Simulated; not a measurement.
**WN: trial inputs**

Aim: change settings of a sound input for WN at random, sound and unsound, see how each run ends, and step back from each failure until it runs.

Method: DFT PBE, scalar-relativistic, plane waves, PAW for the reference; the trials change it, as their inputs show.

7 further runs of the same task are left out: 4 that didn't finish, 3 set aside as unsound or not needed.

### 1 The starting structure

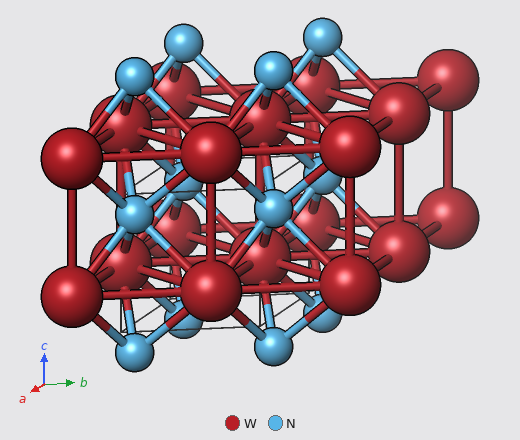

Start, viewed slightly off an axis; tungsten red, nitrogen blue. 2×2×2 cells are drawn. Atoms on the faces are drawn again on the opposite ones.

Structure file:

```
CELL_PARAMETERS angstrom
2.87603 0.00000 0.00000
-1.43802 2.49072 0.00000
0.00000 0.00000 2.90803
ATOMIC_POSITIONS crystal
W 0.00000 0.00000 0.50000
N 0.66667 0.33333 0.00000
```

The structure comes from the Materials Project (structure only); it is used as listed.

### 2 The reference input

The input, input.yaml:

```yaml
crystal:
  lattice:
    - [2.8760344277, 0.0, 0.0]
    - [-1.4380172138, 2.4907188765, 0.0]
    - [0.0, 0.0, 2.908033]
  atoms:
    - { symbol: W, position: [0.0, 0.0, 0.5] }
    - { symbol: "N", position: [0.66666667, 0.33333333, 0.0] }
basis:
  ecutwfc: 420
kpoints:
  mp_grid: { grid: [6, 6, 6] }
hamiltonian:
  xc: pbe
scf:
  occupations: { method: gaussian, width: 0.1 }
output:
  forces: true
  stress: true
  eigenvalues: true
```

Its results, from an earlier run: -5384.4648 eV/atom at zero smearing, pressure -2.33 GPa, largest force 0.000 eV/Å, no gap on the mesh, in 6 SCF cycles and 2.3 s.

The inputs are trials, many of them unsound on purpose. Their numbers show the effect of the settings and aren't properties of the material. Energies are extrapolated to zero smearing. Many trials also carry a cap on SCF cycles, which stays when other changes are undone.

### 3 Trial 1

The input, input.yaml:

```yaml
crystal:
  lattice:
    - [2.8760344277, 0.0, 0.0]
    - [-1.4380172138, 2.4907188765, 0.0]
    - [0.0, 0.0, 2.908033]
  atoms:
    - { symbol: W, position: [0.0, 0.0, 0.5] }
    - { symbol: "N", position: [0.6666666667, 0.3333333333, 0.0] }
basis:
  ecutwfc: 190
kpoints:
  mp_grid: { grid: [6, 6, 6] }
hamiltonian:
  xc: pbe
  dispersion: d3bj
scf:
  occupations: { method: gaussian, width: 0.1 }
  mixing: { algorithm: broyden, beta: 0.04, preconditioner: ldos }
  initial_density: { chi_scale: 0, normalization: atom }
  max_iter: 59
output:
  forces: true
  stress: true
  eigenvalues: true
```

On the command line:

```bash
> dft run input.yaml --threads 1 --pin off --max-ram 1331MiB --backend cpu --events-out ev --progress --plain --runs-dir out
```

What it wrote (excerpt; [...] marks lines left out):

```text
Warning: basis.ecutwfc = 190 eV is below the records' recommended 420 eV, and the density's cutoff is lower with it unless basis.ecutrho_ratio is high enough to keep the records' density cutoff: compare with a run at a higher cutoff
Warning: RAYON_NUM_THREADS=1 ignored (pool sized by the plan → 1); use --threads N
[...]
Pseudopotentials: kind: paw
Pseudopotential: W, paw, valence charge 14, recommended cutoff 420 eV (normal), W.paw
Pseudopotential: N, paw, valence charge 5, recommended cutoff 420 eV (normal), N.paw
Functional definition: PBE
[...]
Crystal: 2 atoms, lattice volume = 20.831 Å³
Basis set: ecut = 190 eV, 145 PW (Γ), exchange–correlation on 30×30×30 points (8 copies of the dense FFT grid, shifted against one another)
Bands: 14, of which v1, the nominal top of the filled ones, is band 10 counted from 1 (9 counted from 0)
Symmetry: 12 space group operations
Space group: P-6m2 (ITA 187), of the structure as read, at distance tolerance 2.8e-5 Å
k-points: 28 of 216 (time reversal used)
[...]
SCF iter   1: F=—  HF=-10762.026783 eV  |F-HF|=—  |Δ(HF+E_count)|=         —  Δρ=1.31e-1  dr2=3.17e0  ethr=3.10e-3  ⟨swp⟩=4.7  Hψ=1934  notcnv=0
[...]
SCF iter  17: F=-10760.982247 eV  HF=-10760.982247 eV  |F-HF|=7.31e-10  |Δ(HF+E_count)|=   2.51e-8  Δρ=3.01e-6  dr2=1.38e-9  ethr=5.26e-10  ⟨swp⟩=3.6  Hψ=1065  notcnv=0
the search or the solves at the SCF's close seem to have found levels that the self-consistency loop had missed (the run counts 1). By its estimate they hold under 1e-12 electrons; where the run keeps them, the occupations were computed again with them
[...]
SCF converged after 17 iterations
Stability not checked: this state was not tested for a lower state beside it, because the mixer in use, unlike msr1, does not test its closes by its own steps (another_mixer; see scf.mixing.algorithm and scf.lower_state_search)
Free energy (F): -10760.982247 eV
[...]
E sigma→0 (E₀):  -10760.977089 eV
Entropy (-TS):   -0.010316 eV (-5.158 meV/atom)
Fermi energy:    22.687003 eV
[...]
--- Forces (eV/Å), atoms counted from 1 ---
  atom   1  W      0.00000000     0.00000000     0.00000000
  atom   2  N      0.00000000    -0.00000000     0.00000000
[...]
--- Stress (GPa, compression-positive) ---
      -11.164873       0.000000       0.000000
        0.000000     -11.164873       0.000000
        0.000000       0.000000     -16.336853
  P = ⅓ Tr σ = -12.8889 GPa (-128.889 kbar)
--- Band table (eV; the first three rows and the last of 28) ---
  k-point 0: bands = ["-54.6234", "-18.2270", "-17.7243", "-17.7243", "2.6319", "16.2157", "16.5001", "16.5001", "17.7155", "23.2109", "23.7074", "23.7074", "23.8795", "23.8795"]
[...]
```

Wall time 2.2 s (1 thread of an x86-64 CPU, shared host); peak memory 0.27 GiB.

The run converges in 17 SCF iterations on 28 irreducible k-points: pressure -12.89 GPa, no gap on the mesh. It warns that the cutoff lies under the recommended one.

### 4 Trial 2

The input, input.yaml:

```yaml
crystal:
  lattice:
    - [2.8760344277, 0.0, 0.0]
    - [-1.4380172138, 2.4907188765, 0.0]
    - [0.0, 0.0, 2.908033]
  atoms:
    - { symbol: W, position: [0.0, 0.0, 0.5] }
    - { symbol: "N", position: [0.6666666667, 0.3333333333, 0.0] }
total_charge: -40
basis:
  ecutwfc: 420
  precision: f64
kpoints:
  mp_grid: { grid: [4, 1, 7] }
hamiltonian:
  xc: pbe
scf:
  occupations: { method: gaussian, width: 0.1 }
  max_iter: 86
output:
  forces: true
  stress: true
  eigenvalues: true
```

On the command line:

```bash
> dft run input.yaml --threads 1 --pin off --max-ram 1331MiB --backend cpu --events-out ev --progress --plain --runs-dir out
```

What it wrote (excerpt; [...] marks lines left out):

```text
Warning: crystal.symmetry: narrowed to the stabiliser of the k-point mesh — unitary ops 12 → 4; excluded 8 operations that carry a point of the 4×1×7 mesh (shift [0, 0, 0]) off the mesh (the run samples exactly the mesh kpoints.mp_grid names, as under crystal.symmetry.detect: false, and [...]
Warning: RAYON_NUM_THREADS=1 ignored (pool sized by the plan → 1); use --threads N
[...]
Pseudopotentials: kind: paw
Pseudopotential: W, paw, valence charge 14, recommended cutoff 420 eV (normal), W.paw
Pseudopotential: N, paw, valence charge 5, recommended cutoff 420 eV (normal), N.paw
Functional definition: PBE
[...]
Crystal: 2 atoms, lattice volume = 20.831 Å³
Basis set: ecut = 420 eV, 405 PW (Γ), exchange–correlation on 40×40×40 points (8 copies of the dense FFT grid, shifted against one another)
Bands: 36, of which v1, the nominal top of the filled ones, is band 30 counted from 1 (29 counted from 0)
Symmetry: 4 space group operations
k-points: 12 of 28 (time reversal used)
[...]
SCF iter   1: F=—  HF=-11012.892103 eV  |F-HF|=—  |Δ(HF+E_count)|=         —  Δρ=4.27e0  dr2=4.48e3  ethr=1.77e-3  ⟨swp⟩=12.7  Hψ=3194  notcnv=0  defer=2
[...]
SCF iter  11: F=-9137.295007 eV  HF=-9137.295007 eV  |F-HF|=1.13e-8  |Δ(HF+E_count)|=   1.26e-7  Δρ=9.05e-6  dr2=1.38e-8  ethr=1.69e-10  ⟨swp⟩=13.7  Hψ=2494  notcnv=0
[...]
SCF converged after 11 iterations
Free energy (F): -9137.295007 eV
[...]
E sigma→0 (E₀):  -9137.291292 eV
Entropy (-TS):   -0.007428 eV (-3.714 meV/atom)
Fermi energy:    57.881285 eV
[...]
--- Forces (eV/Å), atoms counted from 1 ---
  atom   1  W      0.89285032     0.51548737     0.00000000
  atom   2  N     -0.89264553    -0.51536914     0.00000000
[...]
--- Stress (GPa, compression-positive) ---
     3347.122455     334.511170       0.000000
      334.511170    2960.862227       0.000000
        0.000000       0.000000    3471.619514
  P = ⅓ Tr σ = 3259.8681 GPa (32598.681 kbar)
--- Band table (eV; the first three rows and the last of 12) ---
[...]
```

It took 4.3 s on 1 thread of an x86-64 CPU, shared host; peak memory 0.29 GiB.

The run converges in 11 SCF iterations on 12 irreducible k-points: pressure 3260 GPa (with the neutralising background of the charged cell), largest force 1.031 eV/Å, no gap on the mesh. It warns that the mesh lowers the symmetry.

### 5 Trial 3

input.yaml: that of step 2 with these lines changed.

```diff
@@ -7,3 +7,4 @@
     - { symbol: W, position: [0.0, 0.0, 0.5] }
-    - { symbol: "N", position: [0.66666667, 0.33333333, 0.0] }
+    - { symbol: "N", position: [0.6666666667, 0.3333333333, 0.0] }
+total_charge: -0.5
 basis:
@@ -11,3 +12,3 @@
 kpoints:
-  mp_grid: { grid: [6, 6, 6] }
+  mp_grid: { kspacing: 1.4 }
 hamiltonian:
```

On the command line:

```bash
> dft run input.yaml --threads 1 --pin off --max-ram 1331MiB --backend cpu --events-out ev --progress --plain --runs-dir out
```

What it wrote (excerpt; [...] marks lines left out):

```text
Warning: RAYON_NUM_THREADS=1 ignored (pool sized by the plan → 1); use --threads N
[...]
Pseudopotentials: kind: paw
Pseudopotential: W, paw, valence charge 14, recommended cutoff 420 eV (normal), W.paw
Pseudopotential: N, paw, valence charge 5, recommended cutoff 420 eV (normal), N.paw
Functional definition: PBE
[...]
Crystal: 2 atoms, lattice volume = 20.831 Å³
Basis set: ecut = 420 eV, 405 PW (Γ), exchange–correlation on 40×40×40 points (8 copies of the dense FFT grid, shifted against one another)
Bands: 14, of which v1, the nominal top of the filled ones, is band 10 counted from 1 (9 counted from 0)
Symmetry: 12 space group operations
Space group: P-6m2 (ITA 187), of the structure as read, at distance tolerance 2.8e-5 Å
k-points: 4 of 8
[...]
SCF iter   1: F=—  HF=-10757.053985 eV  |F-HF|=—  |Δ(HF+E_count)|=         —  Δρ=5.13e-2  dr2=4.05e-1  ethr=1.77e-3  ⟨swp⟩=5.0  Hψ=267  notcnv=0
[...]
the search or the solves at the SCF's close seem to have found levels that the self-consistency loop had missed (the run counts 1). By its estimate they hold under 1e-12 electrons; where the run keeps them, the occupations were computed again with them
[...]
SCF converged after 6 iterations
Free energy (F): -10756.920156 eV
[...]
E sigma→0 (E₀):  -10756.920037 eV
Entropy (-TS):   -0.000238 eV (-0.119 meV/atom)
Fermi energy:    23.695303 eV
[...]
--- Forces (eV/Å), atoms counted from 1 ---
  atom   1  W      0.00000000     0.00000000     0.00000000
  atom   2  N      0.00000000     0.00000000     0.00000000
[...]
--- Stress (GPa, compression-positive) ---
      -10.270770       0.000000       0.000000
        0.000000     -10.270770       0.000000
        0.000000       0.000000      26.509657
  P = ⅓ Tr σ = 1.9894 GPa (19.894 kbar)
--- Band table (eV) ---
  k-point 0: bands = ["-53.0164", "-17.1371", "-16.9674", "-16.9674", "3.2015", "16.0961", "16.5040", "16.5040", "18.1696", "23.4925", "23.9132", "23.9132", "24.0526", "24.0526"]
[...]
```

Run time: 1.4 s. Hardware: 1 thread of an x86-64 CPU, shared host; peak memory 0.28 GiB.

The run converges in 6 SCF iterations on 4 irreducible k-points: pressure 1.99 GPa (with the neutralising background of the charged cell), no gap on the mesh.

### 6 Trial 4

The input, input.yaml:

```yaml
crystal:
  lattice:
    - [2.8760344277, 0.0, 0.0]
    - [-1.4380172138, 2.4907188765, 0.0]
    - [0.0, 0.0, 2.908033]
  atoms:
    - { symbol: W, position: [0.0, 0.0, 0.5] }
    - { symbol: "N", position: [0.6666666667, 0.3333333333, 0.0] }
basis:
  ecutwfc: 150
kpoints:
  mp_grid: { grid: [6, 6, 6] }
hamiltonian:
  xc: pbe
scf:
  occupations: { method: fermi_dirac, width: "3000 K" }
  mixing: { algorithm: anderson }
  initial_density: { chi_scale: 0, normalization: atom }
  max_iter: 89
output:
  forces: true
  stress: true
  eigenvalues: true
```

On the command line:

```bash
> dft run input.yaml --threads 1 --pin off --max-ram 1331MiB --backend cpu --events-out ev --progress --plain --runs-dir out
```

What it wrote (excerpt; [...] marks lines left out):

```text
Warning: basis.ecutwfc = 150 eV is below the records' recommended 420 eV, and the density's cutoff is lower with it unless basis.ecutrho_ratio is high enough to keep the records' density cutoff: compare with a run at a higher cutoff
Warning: RAYON_NUM_THREADS=1 ignored (pool sized by the plan → 1); use --threads N
[...]
Pseudopotentials: kind: paw
Pseudopotential: W, paw, valence charge 14, recommended cutoff 420 eV (normal), W.paw
Pseudopotential: N, paw, valence charge 5, recommended cutoff 420 eV (normal), N.paw
Functional definition: PBE
[...]
Crystal: 2 atoms, lattice volume = 20.831 Å³
Basis set: ecut = 150 eV, 83 PW (Γ), exchange–correlation on 24×24×24 points (8 copies of the dense FFT grid, shifted against one another)
Bands: 14, of which v1, the nominal top of the filled ones, is band 10 counted from 1 (9 counted from 0)
Symmetry: 12 space group operations
Space group: P-6m2 (ITA 187), of the structure as read, at distance tolerance 2.8e-5 Å
k-points: 28 of 216 (time reversal used)
[...]
SCF iter   9: F=-10742.004993 eV  HF=-10742.004993 eV  |F-HF|=3.67e-10  |Δ(HF+E_count)|=   2.87e-8  Δρ=3.83e-6  dr2=1.29e-9  ethr=5.26e-10  ⟨swp⟩=3.2  Hψ=970  notcnv=0
[...]
SCF converged after 9 iterations
Stability not checked: this state was not tested for a lower state beside it, because the mixer in use, unlike msr1, does not test its closes by its own steps (another_mixer; see scf.mixing.algorithm and scf.lower_state_search)
Free energy (F): -10742.004993 eV
[...]
E sigma→0 (E₀):  -10741.878014 eV
Entropy (-TS):   -0.253958 eV (-126.979 meV/atom)
Fermi energy:    23.201700 eV
[...]
--- Forces (eV/Å), atoms counted from 1 ---
  atom   1  W      0.00000000    -0.00000000     0.00000000
  atom   2  N     -0.00000000     0.00000000     0.00000000
[...]
--- Stress (GPa, compression-positive) ---
       14.324884       0.000000       0.000000
        0.000000      14.324884       0.000000
        0.000000       0.000000      59.463335
  P = ⅓ Tr σ = 29.3710 GPa (293.710 kbar)
--- Band table (eV; the first three rows and the last of 28) ---
  k-point 0: bands = ["-56.8751", "-17.8632", "-17.2832", "-17.2832", "1.9238", "17.1426", "17.2417", "17.2417", "18.9126", "23.0284", "24.5717", "24.5717", "25.9325", "25.9325"]
[...]
```

Wall time 1.1 s (1 thread of an x86-64 CPU, shared host); peak memory 0.26 GiB.

The run converges in 9 SCF iterations on 28 irreducible k-points: energy 13.53 eV per atom above the reference, pressure 29.37 GPa, no gap on the mesh. It warns that the cutoff lies under the recommended one.

(Continued in part 2 of 2.)
